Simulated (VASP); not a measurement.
## ZrS2: 7 runs along one coordinate

System: ZrS2 (P-3m1, 3 atoms in the cell).
Method: Kohn-Sham DFT of a periodic cell, PBE, VASP PAW PBE potentials, recommended, no spin polarisation (VASP 6.6.1).

The 7 runs differ only in the geometry, by an even scaling of the cell at fixed fractional positions. The structure derives from a Materials Project entry.

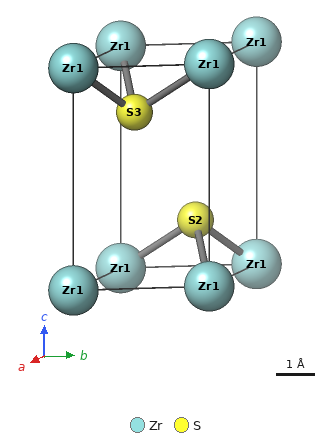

Figure 1. The structure of run 4 (ball-and-stick view of the cell of the calculation, seen slightly off an axis; atoms are numbered from 1 in the order of the input).

**INCAR of run 4**
```
SYSTEM = ZrS2
  ALGO = Normal
  EDIFF = 1E-7
  ENCUT = 520
  GGA = PE
  ISIF = 2
  ISMEAR = -1
  LASPH = .TRUE.
  LCHARG = .TRUE.
  LELF = .TRUE.
  LREAL = .FALSE.
  LVHAR = .TRUE.
  LWAVE = .FALSE.
  NBANDS = 19
  NELM = 60
  PREC = Accurate
  SIGMA = 0.05
```

**KPOINTS of run 4**
```
k-points
0
G
  8 8 5
  0 0 0
```

**POSCAR of run 4**
```
ZrS2
1.0
    3.6913825498      0.0000000000      0.0000000000
   -1.8456912749      3.1968310632      0.0000000000
    0.0000000000      0.0000000000      6.0410770100
Zr S
1 2
Direct
    0.0000000000      0.0000000000      0.0000000000
    0.3333333333      0.6666666667      0.2379099700
    0.6666666667      0.3333333333      0.7620900300
```

Command:
```bash
cat potpaw_PBE.64/Zr_sv/POTCAR potpaw_PBE.64/S/POTCAR > POTCAR
mpirun -np 1 vasp_std > vasp.out
```

Run 6 has the same physical settings and fractional positions; its lattice vectors (Å) are:
```
   3.739959    0.000000    0.000000
  -1.869979    3.238899    0.000000
   0.000000    0.000000    6.120574
```

**Results, with one run withheld**

```csv
run,volume per atom (Å³),"free energy per atom, from the lowest run given (meV)",pressure (GPa),gap on the mesh (eV)
1,22.337,31.05,6.73,1.02
2,22.813,14.39,4.42,1.03
3,23.288,4.25,2.34,1.04
4,23.763,0.00,0.45,1.06
5,24.238,1.07,−1.25,1.07
6,24.714,?,?,?
7,25.189,17.20,−4.18,1.08
```

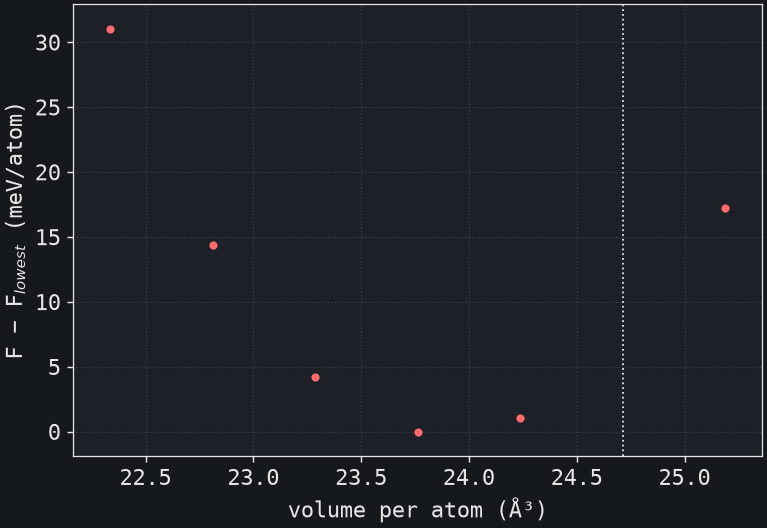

Figure 2. Free energy per atom of the runs given; the dotted line marks run 6.

What should run 6 give?

A cubic polynomial in V^(−2/3) (the Birch–Murnaghan form), fitted to the 6 runs given, misses them by at most 0.01 meV per atom. With x = V^(−2/3) − 0.12163 Å⁻², it reads F = 1.0255 + 2239.2 x + 1.0122e+06 x² + 65069 x³ (meV per atom). At run 6 it gives 6.96 meV per atom, and the run itself gives 6.96. The slope of the fit gives a pressure −dF/dV of −2.74 GPa there, and the run prints −2.79 GPa. The fit has its minimum at 23.900 Å³ per atom, where V d²F/dV² gives 87.6 GPa. Cell shape and fractional positions are held, so this is the stiffness under even scaling; the relaxed bulk modulus wasn't computed and can be far lower in a crystal of layers, chains or molecules like this one. The gap on the mesh goes, without turning, from 1.02 eV in run 1 to 1.08 eV in run 7; run 6 has 1.07 eV. These are gaps of this functional on this mesh, which can miss the band edges; they aren't the measured gap.

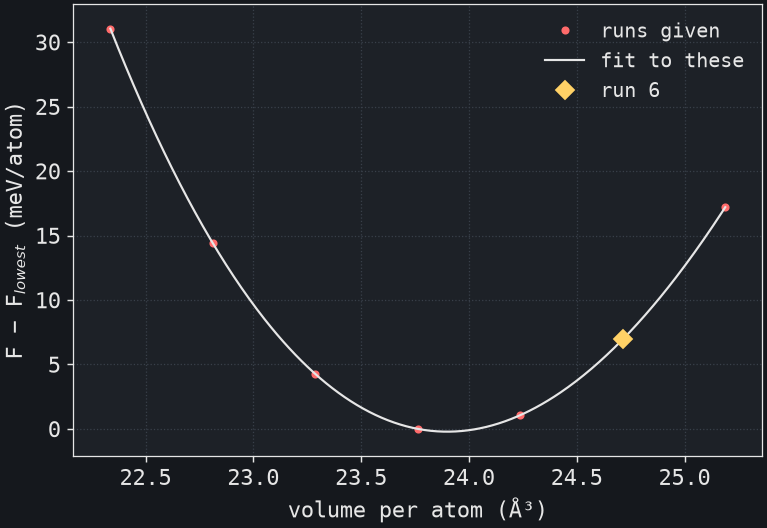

Figure 3. The fit and the withheld run.

**OSZICAR and lines of OUTCAR (run 6)**
```
N       E                     dE             d eps       ncg     rms          rms(c)
DAV:   1     0.168094937295E+03    0.16809E+03   -0.11834E+04  1520   0.116E+03
DAV:   2    -0.131797525524E+02   -0.18127E+03   -0.17724E+03  1964   0.274E+02
DAV:   3    -0.233986108364E+02   -0.10219E+02   -0.10165E+02  2425   0.594E+01
DAV:   4    -0.237157904225E+02   -0.31718E+00   -0.31657E+00  2201   0.871E+00
DAV:   5    -0.237225956752E+02   -0.68053E-02   -0.68033E-02  2227   0.118E+00    0.145E+01
DAV:   6    -0.214513399323E+02    0.22713E+01   -0.67642E+00  1649   0.142E+01    0.707E+00
DAV:   7    -0.214007323774E+02    0.50608E-01   -0.52502E-01  2053   0.395E+00    0.378E+00
DAV:   8    -0.214035628009E+02   -0.28304E-02   -0.99324E-02  1859   0.186E+00    0.497E-01
DAV:   9    -0.214035546668E+02    0.81341E-05   -0.13968E-02  1799   0.690E-01    0.552E-01
DAV:  10    -0.214038713500E+02   -0.31668E-03   -0.21209E-03  1754   0.306E-01    0.170E-01
DAV:  11    -0.214038548338E+02    0.16516E-04   -0.16841E-04  1857   0.703E-02    0.617E-02
DAV:  12    -0.214038803228E+02   -0.25489E-04   -0.70074E-05  1705   0.460E-02    0.336E-02
DAV:  13    -0.214038810459E+02   -0.72310E-06   -0.22266E-06  1985   0.730E-03    0.191E-02
DAV:  14    -0.214038815309E+02   -0.48507E-06   -0.17780E-06  1903   0.828E-03    0.349E-03
DAV:  15    -0.214038816340E+02   -0.10308E-06   -0.20234E-07  1683   0.244E-03    0.147E-03
DAV:  16    -0.214038816502E+02   -0.16151E-07   -0.18101E-08  1030   0.757E-04
   1 F= -.21403882E+02 E0= -.21403881E+02  d E =-.143091E-05
[... from OUTCAR:]
  free energy    TOTEN  =       -21.40388165 eV
  energy without entropy =      -21.40388022  energy(sigma->0) =      -21.40388093
 E-fermi :   4.2675     XC(G=0):  -9.1495     alpha+bet :-10.5261
  free  energy   TOTEN  =       -21.4038816502 eV
  energy  without entropy=      -21.4038802193  energy(sigma->0) =      -21.40388093
```

Wall-clock times with 3 atoms in the input: PBE single point, 43 s; PBE equation of state (6 runs), 44 to 53 s each. They ran on one MPI rank of Intel Xeon Platinum 8488C (Sapphire Rapids). Each time covers all that its run computed. The hosts were shared, so the times are rough.
